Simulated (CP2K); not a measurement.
System: BaC2, space group I4/mmm, 3 atoms in the primitive cell.

```xyz
3
Lattice="4.7875 0.0000 0.0000 0.7308 4.7314 0.0000 -2.7591 -2.3657 3.1162" Properties=species:S:1:pos:R:3 pbc="T T T"
Ba    0.0000    0.0000    0.0000
C     2.2790    1.9540    0.0000
C     3.2393    2.7774    0.0000
```

Level of theory: TASK, POTENTIAL_UZH Ba GTH-SCAN-q10, C GTH-SCAN-q4; TZVP-MOLOPT-SCAN-GTH basis, no spin polarisation, no spin-orbit coupling, 9×9×9 k mesh; code CP2K 2026.2.

Predict the main features of the band structure. The path is Γ–X–Y–Σ–Γ–Z–Σ1–N–P–Y1–Z|X–P.

The bands leave a gap. The gap along this path is 2.59 eV and indirect, from the valence-band top at N to the conduction-band bottom at X; the smallest direct gap is 3.30 eV, at X. At P the top valence band lies only 0.02 eV lower. The top valence level at N is a single band, not degenerate (spin aside). The top valence band spans 1.0 eV and the lowest conduction band 3.4 eV. The direct gaps are 5.82 eV at N, 5.07 eV at Γ and 4.35 eV at Y1.

The potentials were made for another functional. The basis of atomic orbitals isn't converged, which shifts gaps and empty levels. Spin-orbit coupling is left out, which matters for Ba. The cell is at 5 GPa in this functional and basis. The cell comes from a database of computed structures, and whether it is the stable form of this composition wasn't checked. In reduced coordinates of the cell that was run, X is (0.5, −0.5, 0), Y is (0.5, −0.5, 0.184), Σ is (0.342, −0.342, 0.342), Z is (0.5, 0.5, −0.5), Σ1 is (0.658, 0.342, −0.342), N is (0.5, 0, 0), P is (0.75, −0.25, −0.25) and Y1 is (0.816, 0.184, −0.5).

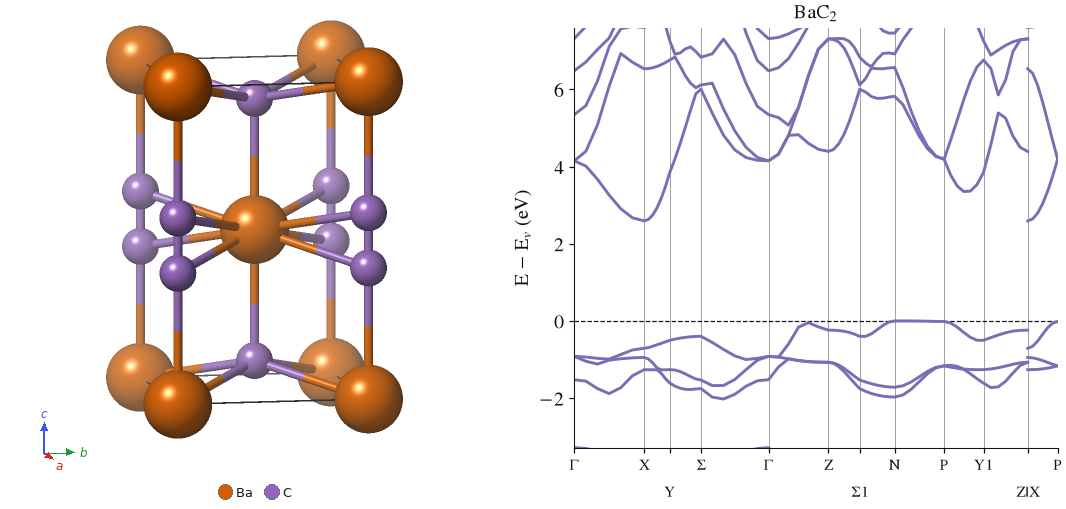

Band structure, beside the structure. Energies are counted from the top of the valence band. The path has few k points, so lines between them are rough.

Run time: the TASK band structure behind this (3 atoms in its input) took 96 s on one thread of Arm Neoverse V2. Launch command: `OMP_NUM_THREADS=1 cp2k.psmp -i bac2_bands.inp -o bac2_bands.out`. The host was shared, so the time is rough.
